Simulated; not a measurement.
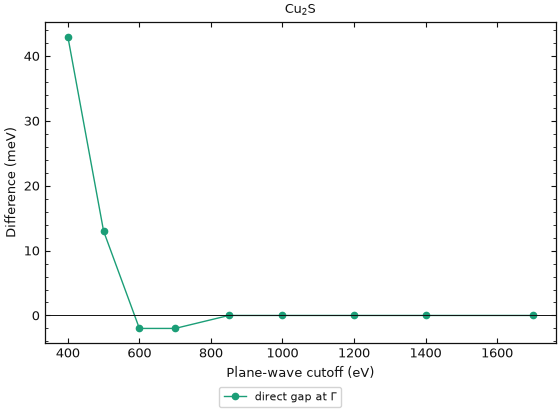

Gaps of antifluorite-type Cu₂S, space group Fm-3m, 3 atoms in the primitive cell (cubic a = 5.553 Å) as the plane-wave cutoff is raised, all else fixed. The plot shows differences from the last run. Method: r2SCAN, Cu d U = 4 eV, built-in PAW earlier set, no spin polarisation, no spin-orbit coupling, 7×7×7 k mesh, Fermi-Dirac smearing of 0.05 eV.

Question: How well are these gaps converged with the plane-wave cutoff?

Answer: The direct gap at Γ starts +43 meV from the last run and stays within 10 meV of it from 600 eV on.

| plane-wave cutoff | direct gap at Γ (eV) |
| --- | --- |
| 400 eV | 0.176 |
| 500 eV | 0.146 |
| 600 eV | 0.131 |
| 700 eV | 0.131 |
| 850 eV | 0.133 |
| 1000 eV | 0.133 |
| 1200 eV | 0.133 |
| 1400 eV | 0.133 |
| 1700 eV | 0.133 |

The PAW data sets were made with another functional. The cell comes from a database of computed structures, and whether it is the stable form of this composition wasn't checked.

Cost: 9 timed runs behind this took 2.6 to 14 s of wall time each (median 5.8 s), on 2 threads of Arm Neoverse V1. Launch command: `dft run input.yaml --threads 2 --pin off --max-ram 5632MiB --backend cpu --events-out ev --progress --plain --runs-dir out`. The hosts were shared with other jobs. The program was a development build.
